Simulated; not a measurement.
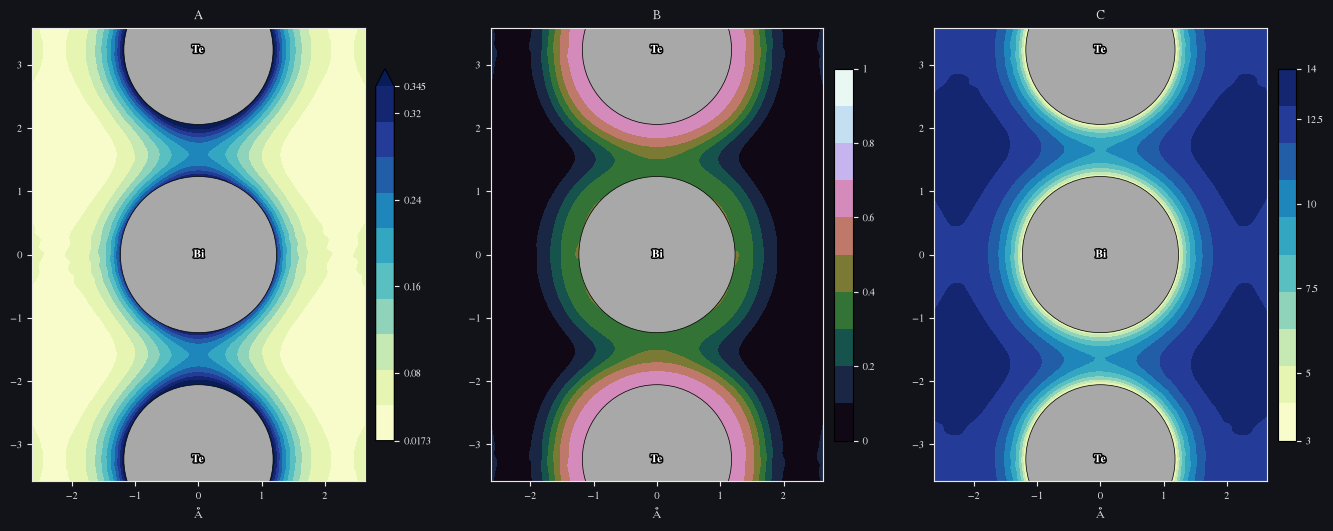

BiTe: 3 fields on the (010) plane of the conventional cell, with unlabelled colour scales. Grey discs cover the atomic cores.

Space group Immm; changed on purpose from its base cell (strain -0.0100 x Voigt [0, 0, 0, 0, 0, 1], atoms carried along); computed without spin polarisation.

Computed with DFT r2SCAN, scalar-relativistic, plane waves, PAW.

**The panels show electron localisation function, electrostatic potential energy of an electron and valence pseudo-density in some order. Assign them.**

Panel A: valence pseudo-density. Panel B: electron localisation function. Panel C: electrostatic potential energy of an electron (low next to the atoms, rising into the space between them). From the grid: Bi–Te (3.23 Å): the density is about 0.22 e/Å³ at the midpoint; the ELF peaks at about 0.65 in the valence shell of Te, 1.3 Å from its nucleus, and drops to about 0.40 between the two atoms.

The r2SCAN single point behind this (2 atoms in its input) took 44 s of wall time on one thread of Intel Xeon 6975P-C (Granite Rapids), with a peak memory of 1 GiB. The host was shared with other jobs. The program was a development build.
